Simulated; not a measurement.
A series of calculations on BiBrO

Part 1: Relaxation

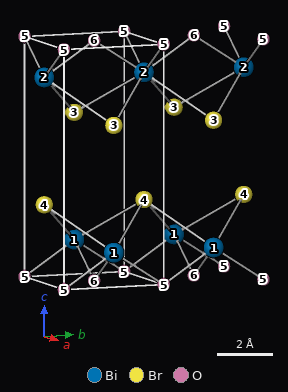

This is the input geometry for a relaxation of a crystal of BiBrO (set up in P4/nmm). The picture is a ball-and-stick view of the cell of the calculation, repeated 1 × 2 × 1 with one cell outlined, seen slightly off an axis.

Case: strain along c alone, the other axes held, atoms relaxed: +4.0 %.

Level of theory: DFT r2SCAN, scalar-relativistic, plane waves, PAW.

Input
```yaml
crystal:
  lattice:
    - [3.9257398753, 0.0, 0.0]
    - [0.0, 3.9257398753, 0.0]
    - [0.0, 0.0, 8.8671516647]
  atoms:
    - { symbol: Bi, position: [0.0, 0.5, 0.1434795123] }
    - { symbol: Bi, position: [0.5, 0.0, 0.8565204877] }
    - { symbol: Br, position: [0.0, 0.5, 0.6733872827] }
    - { symbol: Br, position: [0.5, 0.0, 0.3266127173] }
    - { symbol: O, position: [0.0, 0.0, 0.0] }
    - { symbol: O, position: [0.5, 0.5, 0.0] }
basis:
  ecutwfc: 500
kpoints:
  mp_grid: { grid: [6, 6, 4] }
hamiltonian:
  xc: r2scan
scf:
  occupations: { method: gaussian, width: 0.02 }
output:
  forces: true
  stress: true
  eigenvalues: true
  write_density: true
  write_potential: true
  elf: true
  volumetric_format: npy
relax:
  adjacent_minimum: "off"
  f_tol: 0.008
  max_steps: 40
```

Run as
```bash
dft run input.yaml --threads 1 --pin off --max-ram 2560MiB --backend cpu --events-out ev --progress --plain --runs-dir out
```

### Predict the outcome.

The largest moves, 0.051 Å, are those of Br3 and Br4. Br4 goes along −c. Largest moves by element: Br 0.051 Å, Bi 0.024 Å. O stays in place. The cell stays as it was. Some distances before and after: Bi1–Br4 3.216 → 3.202 Å, Bi1–O5 2.339 → 2.326 Å. The space group stays P4/nmm (No. 129). After 2 accepted moves (3 points after the start) the energy has fallen by 2.3 meV per atom. Largest force component: 0.32 eV/Å at the start, 0.0078 eV/Å at the end. The line search rejected the trial step at point 1 of the run, counted from 0.

After the run, drawn alike:

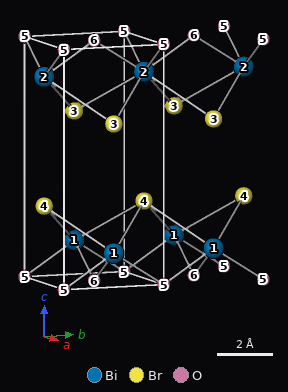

Limits of the set-up: without a dispersion correction the spacing of layers or molecules that only dispersion holds together is unreliable.

Part 2: Relaxation

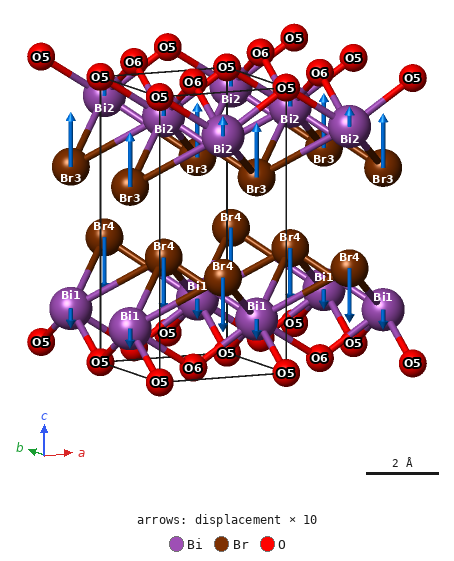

This is a relaxation of a crystal of BiBrO (set up in P4/nmm). The starting structure is drawn; blue arrows show the displacements (the part carried along by the change of the cell is left out), magnified 10 times.

A ball-and-stick model of the cell of the calculation, repeated 2 × 2 × 1 with one cell outlined, seen from a free direction.

Method: DFT r2SCAN, scalar-relativistic, plane waves, PAW.

Input
```yaml
crystal:
  lattice:
    - [3.92, 0.0, 0.0]
    - [0.0, 3.92, 0.0]
    - [0.0, 0.0, 8.11]
  atoms:
    - { symbol: Bi, position: [0.0, 0.5, 0.153] }
    - { symbol: Bi, position: [0.5, 0.0, 0.847] }
    - { symbol: Br, position: [0.0, 0.5, 0.65] }
    - { symbol: Br, position: [0.5, 0.0, 0.35] }
    - { symbol: O, position: [0.0, 0.0, 0.0] }
    - { symbol: O, position: [0.5, 0.5, 0.0] }
basis:
  ecutwfc: 500
kpoints:
  mp_grid: { grid: [6, 6, 4] }
hamiltonian:
  xc: r2scan
scf:
  occupations: { method: gaussian, width: 0.02 }
output:
  forces: true
  stress: true
  eigenvalues: true
  write_density: true
  write_potential: true
  elf: true
  volumetric_format: npy
relax:
  adjacent_minimum: "off"
  f_tol: 0.005
  max_steps: 80
  cell: { stress_tol: 0.05 }
```

Command:
```bash
dft run input.yaml --threads 1 --pin off --max-ram 2560MiB --backend cpu --events-out ev --progress --plain --runs-dir out
```

### What did the optimiser do to the structure, and how much energy did it gain?

The largest moves relative to the cell, 0.16 Å, are those of Br3 and Br4. Br3 goes along +c. By element the largest moves are Br 0.16 Å, Bi 0.06 Å. O stays in place. Cell: a = b 3.920 → 3.926 Å (+0.1 %), c 8.110 → 8.526 Å (+5.1 %). Volume +5.4 %. Near-neighbour distances that change, for instance: Bi1–O5 2.320 → 2.325 Å, Bi1–Br4 3.199 → 3.195 Å. The space group stays P4/nmm (No. 129). Over 5 accepted moves (6 points after the start) the energy falls by 40.4 meV per cell of the calculation. Largest force component: 0.26 eV/Å at the start, 0.00072 eV/Å at the end. The pressure goes from 0.95 to 0.01 GPa. The SCF was repeated once at an unchanged geometry on a basis and grid sized afresh for the cell, which shifted the energy by 2.0 meV per cell of the calculation at most. Cost: 120 s on 1 thread of Arm Neoverse V2 (shared host), peak memory 0.69 GiB.

Limits of the set-up: without a dispersion correction the spacing of layers or molecules that only dispersion holds together is unreliable.

Part 3: A change

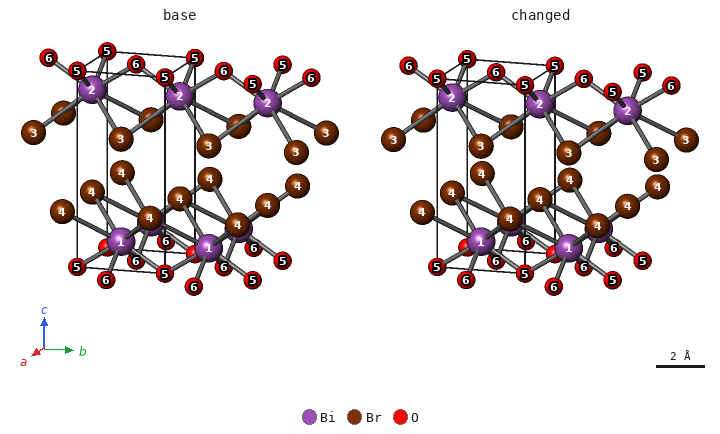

Left: crystalline BiBrO (set up in P4/nmm). Right: the same structure after one change, at the same scale. A ball-and-stick model of the cell of the calculation, repeated 1 × 2 × 1 with one cell outlined, seen slightly off an axis.

Level of theory: DFT r2SCAN, scalar-relativistic, plane waves, PAW. (plane-wave cutoff 500 eV; k-point mesh 6 × 6 × 4; occupations gaussian; smearing width 0.02 eV; no spin polarisation)

> Which change leads from the left to the right?

Strain along c alone, −4.0 %, is applied. The other axes are held and the atoms relaxed.

> What does the change do?

Cell: a = b unchanged at 3.926 Å, c 8.526 → 8.185 Å (−4.0 %). Volume −4.0 %. The largest moves relative to the cell, 0.078 Å, are those of Br3 and Br4. Br3 goes along −c. By element the largest moves are Br 0.078 Å, Bi 0.046 Å. O stays in place. Among the bonded contacts that change: Bi–Br 3.195 → 3.179 Å. The space group stays P4/nmm (No. 129). It costs 2.6 meV per atom. Pressure: 0.0 GPa before, 0.9 GPa after. The principal stresses (compression positive) are 1.0 GPa along c and 0.8 GPa across it.

Limits of the set-up: without a dispersion correction the spacing of layers or molecules that only dispersion holds together is unreliable.
